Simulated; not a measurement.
TaRu: several calculations on one system

## 1. Relaxation

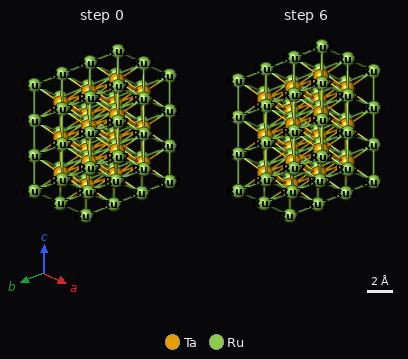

The structure of crystalline TaRu (set up in P4/mmm) before (left) and after (right) a relaxation, at one scale.

The picture is a ball-and-stick view of the cell of the calculation, repeated 2 × 3 × 3 with one cell outlined, seen from a free direction.

Case: biaxial strain in the a-b plane of -2.0 %; c and atoms relaxed.

Level of theory: DFT PBEsol, scalar-relativistic, plane waves, PAW.

The input:
```yaml
crystal:
  lattice:
    - [3.0770106626, 0.0, 0.0]
    - [0.0, 3.0770106626, 0.0]
    - [0.0, 0.0, 3.1774844801]
  atoms:
    - { symbol: Ta, position: [0.5, 0.5, 0.5] }
    - { symbol: Ru, position: [0.0, 0.0, 0.0] }
basis:
  ecutwfc: 420
kpoints:
  mp_grid: { grid: [16, 16, 16] }
hamiltonian:
  xc: pbesol
scf:
  occupations: { method: gaussian, width: 0.1 }
output:
  forces: true
  stress: true
  eigenvalues: true
relax:
  adjacent_minimum: "off"
  f_tol: 0.008
  max_steps: 40
  cell: { stress_tol: 0.015, fix: [a, b, gamma] }
```

Run as
```bash
dft run input.yaml --threads 1 --pin off --max-ram 2560MiB --backend cpu --events-out ev --progress --plain --runs-dir out
```

Question: Summarise the run.

Answer: The atoms keep their places relative to the cell (all moves are under 0.005 Å). Cell: a = b unchanged at 3.077 Å, c 3.177 → 3.315 Å (+4.3 %). Volume +4.3 %. Some distances before and after: Ta1–Ta1 3.177 → 3.315 Å, Ru2–Ru2 3.177 → 3.315 Å, Ta1–Ru2 2.694 → 2.735 Å. The space group stays P4/mmm (No. 123). After 4 accepted moves (6 points after the start) the energy has fallen by 53.6 meV per cell of the calculation. All forces vanish by symmetry, so only the cell relaxes. The pressure goes from 8.16 to −3.78 GPa. The SCF was repeated twice at an unchanged geometry on a basis and grid sized afresh for the cell, which shifted the energy by 0.6 meV per cell of the calculation at most.

## 2. Relaxation

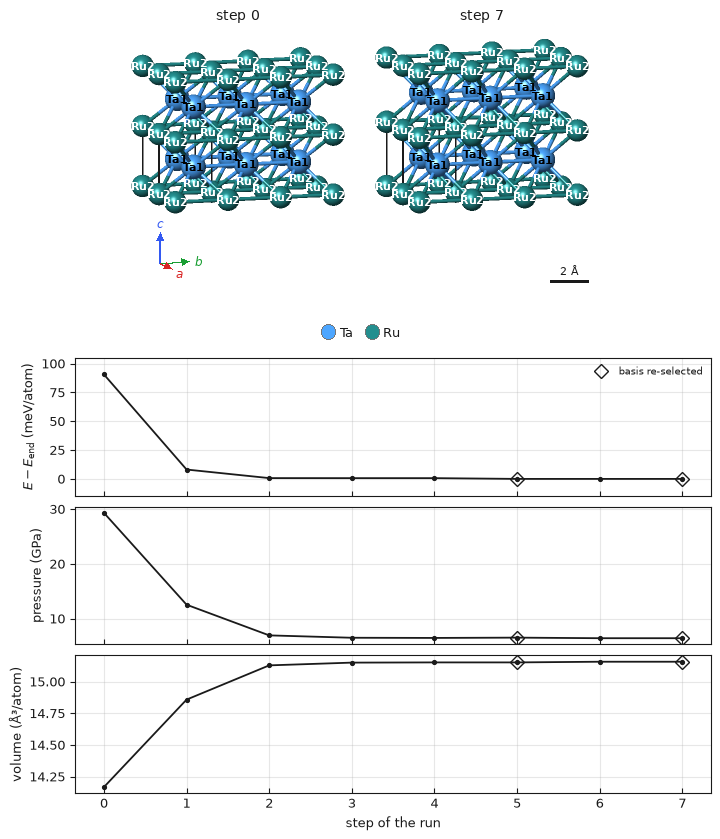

First and last geometry of a relaxation of solid TaRu (set up in P4/mmm), with the history of the run. A ball-and-stick model of the cell of the calculation, repeated 2 × 3 × 2 with one cell outlined, seen slightly off an axis.

Case: biaxial strain in the a-b plane of -6.0 %; c and atoms relaxed.

These are results of DFT PBEsol, scalar-relativistic, plane waves, PAW, not measurements.

Input file:
```yaml
crystal:
  lattice:
    - [2.9514183906, 0.0, 0.0]
    - [0.0, 2.9514183906, 0.0]
    - [0.0, 0.0, 3.2528398433]
  atoms:
    - { symbol: Ta, position: [0.5, 0.5, 0.5] }
    - { symbol: Ru, position: [0.0, 0.0, 0.0] }
basis:
  ecutwfc: 420
kpoints:
  mp_grid: { grid: [16, 16, 16] }
hamiltonian:
  xc: pbesol
scf:
  occupations: { method: gaussian, width: 0.1 }
output:
  forces: true
  stress: true
  eigenvalues: true
relax:
  adjacent_minimum: "off"
  f_tol: 0.008
  max_steps: 40
  cell: { stress_tol: 0.015, fix: [a, b, gamma] }
```

Run as
```bash
dft run input.yaml --threads 1 --pin off --max-ram 2560MiB --backend cpu --events-out ev --progress --plain --runs-dir out
```

Read the history and describe the run.

Answer. It converged. The atoms keep their places relative to the cell (all moves are under 0.005 Å). Cell: a = b unchanged at 2.951 Å, c 3.253 → 3.480 Å (+7.0 %). Volume +7.0 %. Some distances before and after: Ta1–Ta1 3.253 → 3.480 Å, Ta1–Ru2 2.646 → 2.717 Å. The space group stays P4/mmm (No. 123). The energy falls by 90.6 meV per atom in 5 accepted moves (7 points after the start). All forces vanish by symmetry, so only the cell relaxes. Pressure: 29.31 GPa at the start and 6.43 GPa at the end. At 2 points the geometry stayed and the basis and grid were re-selected for the new cell (energy shift of 0.7 meV per atom at most each time).

## 3. A change

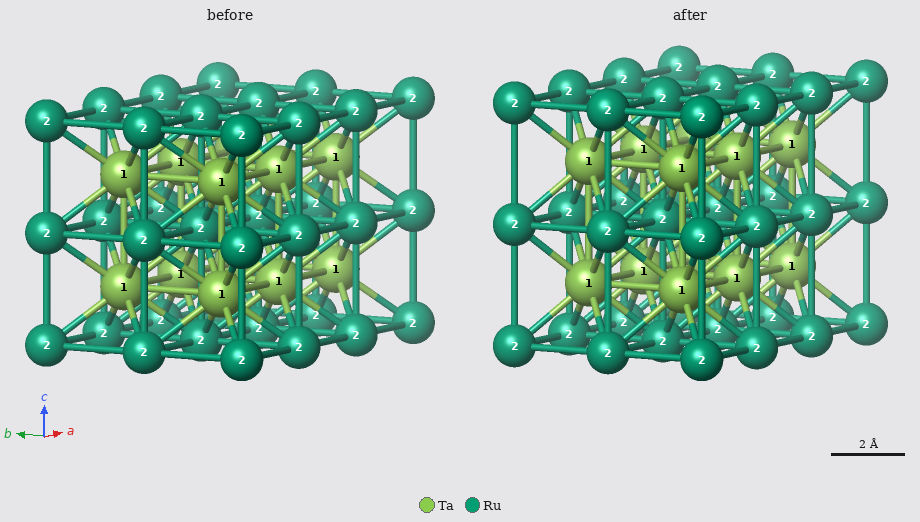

Left: solid TaRu (set up in Pm-3m). Right: the same structure after one change, at the same scale. Style: ball-and-stick. Shown: the cell of the calculation, repeated 3 × 2 × 2 with one cell outlined, from a free direction.

Computed with DFT PBEsol, scalar-relativistic, plane waves, PAW. Settings: plane-wave cutoff 420 eV; k-point mesh 16 × 16 × 16; occupations gaussian; smearing width 0.1 eV; no spin polarisation.

Which change leads from the left to the right?

Biaxial strain in the a–b plane, −4.0 %, is applied. The c axis and the atoms are relaxed.

And its effect?

The drawn cell changes as follows: a = b 3.140 → 3.014 Å (−4.0 %), c 3.140 → 3.399 Å (+8.3 %); the volume changes by −0.2 %. The atoms keep their places relative to the cell (all moves are under 0.005 Å). Some distances before and after: Ta–Ta 3.140 → 3.014 to 3.399 Å, Ru–Ru 3.140 → 3.014 to 3.399 Å, Ru–Ta 2.719 → 2.726 Å. The space group (tolerance 0.01 Å) goes from Pm-3m (No. 221) to P4/mmm (No. 123). Energy change: −34.4 meV per atom. Pressure: −0.1 GPa before, 0.9 GPa after. The principal stresses (compression positive) are 0.0 GPa along c and 1.3 GPa across it.

## 4. Series

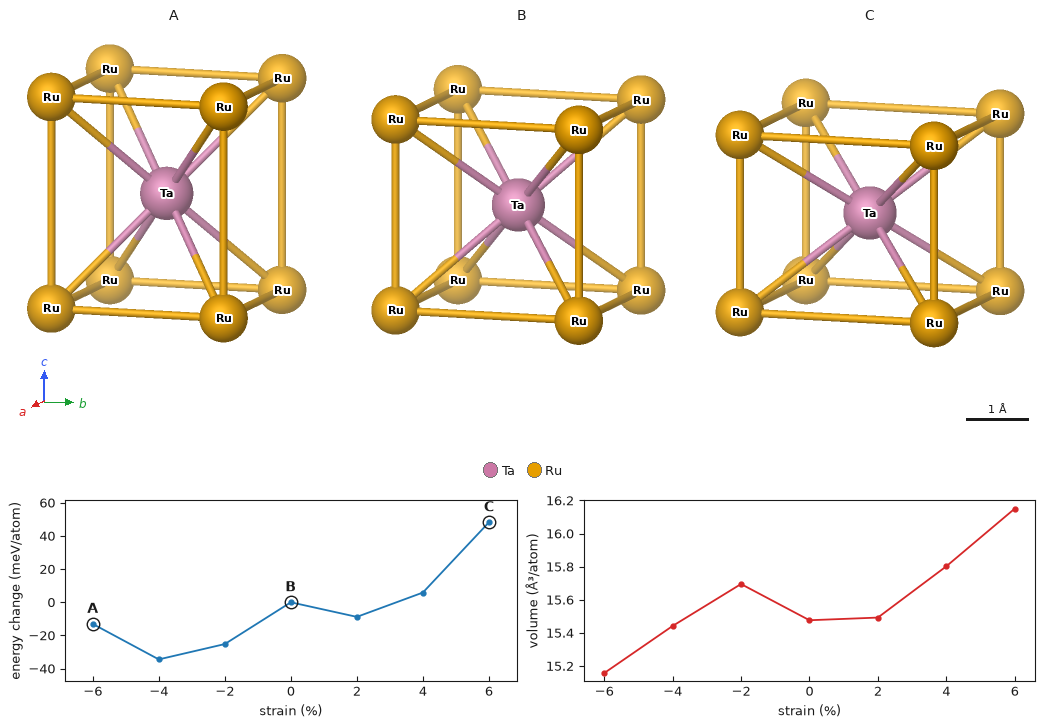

Members of a series of calculations on a crystal of TaRu (set up in Pm-3m), marked on the first curve. The picture is a ball-and-stick view of the cell of the calculation, seen slightly off an axis.

Theory: DFT PBEsol, scalar-relativistic, plane waves, PAW. (plane-wave cutoff 420 eV; k-point mesh 16 × 16 × 16; occupations gaussian; smearing width 0.1 eV; no spin polarisation)

### Which kind of strain is it, and how does the structure respond?

Biaxial strain in the a–b plane, c and atoms relaxed. A (strain −6.0 %): energy change −13.1 meV/atom, volume 15.16 Å³ per atom. B (strain 0.0 %): energy change 0.0 meV/atom, volume 15.48 Å³ per atom. C (strain 6.0 %): energy change 48.2 meV/atom, volume 16.15 Å³ per atom. The rest compares A with C. The drawn cell changes as follows: a = b 2.951 → 3.328 Å (+12.8 %), c 3.480 → 2.916 Å (−16.2 %); the volume changes by +6.6 %. Among the bonded contacts that change: Ta–Ta 3.480 → 2.916 Å, Ru–Ru 3.480 → 2.916 Å, Ta–Ta 2.951 → 3.328 Å.

Wall-clock times with 2 atoms in the input, where recorded: PBEsol single point, 2.2 s; PBEsol cell relaxation (6 runs), 37 to 45 s each. They ran on one thread of Intel Xeon 6975P-C (Granite Rapids). Each time covers all that its run computed. The hosts were shared, so the times are rough. The program was a development build.
